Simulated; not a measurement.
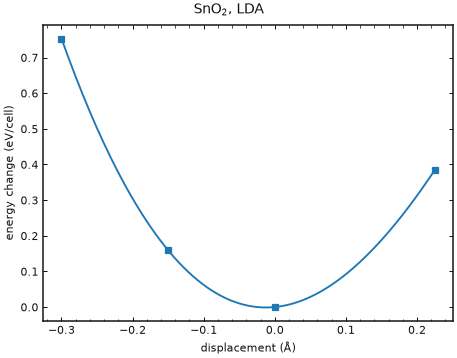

The figure shows the energy change against displacement for SnO₂, space group R-3m (No. 166).

Starting cell:
```xyz
3
Lattice="1.6171 0.9336 4.8006 -1.6171 0.9336 4.8006 0.0000 -1.8673 4.8006" Properties=species:S:1:pos:R:3 pbc="T T T"
Sn    0.0000    0.0000    7.2009
O     0.0000    0.0000    3.4157
O     0.0000    0.0000   10.9861
```

How it was computed, with an electronic-structure code: all atoms of one element of a crystal moved along a line, all else fixed, by plane-wave density functional theory with PAW datasets, free energies less that of the undisturbed cell, pressure positive in compression; scalar-relativistic. Level: LDA, no spin polarisation.

- wave cutoff: 420 eV
- k mesh: 12×12×12
- occupations: Gaussian
- smearing width: 0.05 eV
- k shift: (0, 0, 0) (mesh steps)
- start: as given
- moved element: Sn
- direction: (0, −0.8785, 0.4777) (Cartesian unit vector)

From this curve and the settings, what does the calculation give for the force along the direction (sum over moved atoms), pressure and gap on the k mesh at the same points?

The force along the direction (sum over moved atoms) falls from 6.11 eV/Å at displacement −0.300 Å to −3.86 eV/Å at 0.225 Å, and changes sign near 0.00 Å. The pressure goes from −0.348 GPa at displacement −0.300 Å to −4.492 GPa at 0.225 Å, not monotonically, with a low of −9.137 GPa at 0.000 Å. The gap on the k mesh stays open and runs from 1.625 eV at displacement −0.300 Å to 1.689 eV at 0.225 Å, with its largest value, 1.771 eV, at 0.000 Å.

| displacement (Å) | force along the direction (sum over moved atoms) (eV/Å) | pressure (GPa) | gap on the k mesh (eV) |
| --- | --- | --- | --- |
| −0.300 | 6.11 | −0.348 | 1.625 |
| −0.150 | 2.25 | −7.165 | 1.735 |
| 0.000 | 0.00 | −9.137 | 1.771 |
| 0.225 | −3.86 | −4.492 | 1.689 |

Keep in mind: reference crystal is not relaxed.

Run times: 4 of the runs behind this (LDA single point; inputs of 3 atoms) took 22 to 55 s of wall time each, on one thread of Intel Xeon at 2.5 GHz (Skylake/Cascade Lake), where recorded. Launch command of the longest: `dft run input.yaml --threads 1 --pin off --max-ram 1228MiB --backend cpu --events-out ev --progress --plain --runs-dir out`. Some hosts were shared with other jobs. The program was a development build.
